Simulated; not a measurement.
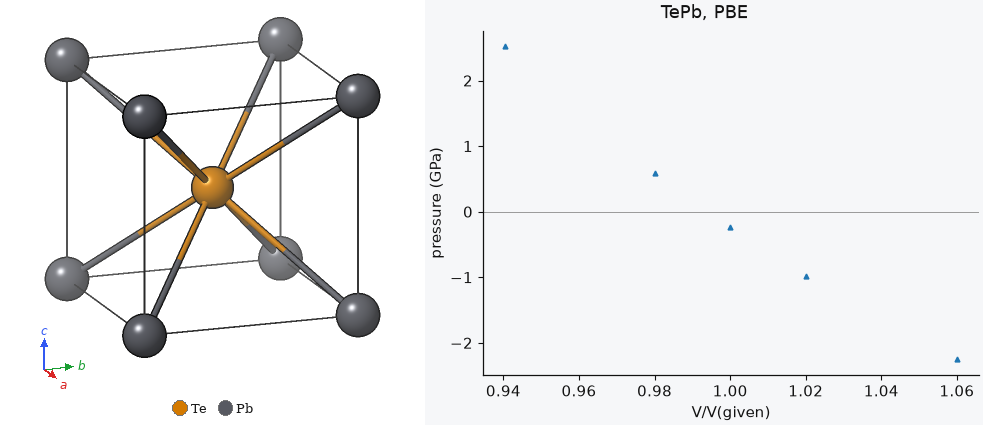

The figure shows the pressure against V/V(given) for TePb, space group Pm-3m (No. 221). The conventional cell is drawn beside the plot.

Starting cell:
```xyz
2
Lattice="4.0023 0.0000 0.0000 0.0000 4.0023 0.0000 0.0000 0.0000 4.0023" Properties=species:S:1:pos:R:3 pbc="T T T"
Te    2.0011    2.0011    2.0011
Pb    0.0000    0.0000    0.0000
```

Method: periodic Kohn-Sham DFT of a crystal at fixed atoms, scaled to the stated factor times the given cell; pressure positive in compression. Level: PBE, no spin-orbit coupling.

```csv
setting,value
method,frozen-core PAW
relativity,scalar
k mesh,10×10×10
occupations,Fermi–Dirac
smearing width,0.08 eV
wave cutoff,420 eV
PAW set,soft_2
```

V(given) is 32.05 Å³/atom.

> How does the pressure vary with V/V(given)?

It falls from 2.520 GPa at V/V(given) 0.941 to −2.252 GPa at 1.060, and changes sign near 0.994.

> What does the calculation give for the volume at zero pressure from a fit of the pressures?

31.9 Å³/atom.

> What does the calculation give for the bulk modulus from that fit?

40.6 GPa.

Note: no spin-orbit coupling on heavy atoms.

Cost: 5 timed runs behind this (inputs of 2 atoms) took 5.6 to 16 s of wall time each (median 6.2 s), on one thread of Arm Neoverse V2. Launch command: `dft run input.yaml --threads 1 --pin off --max-ram 2048MiB --backend cpu --events-out ev --progress --plain --runs-dir out`. The hosts were shared, and the program was a development build.
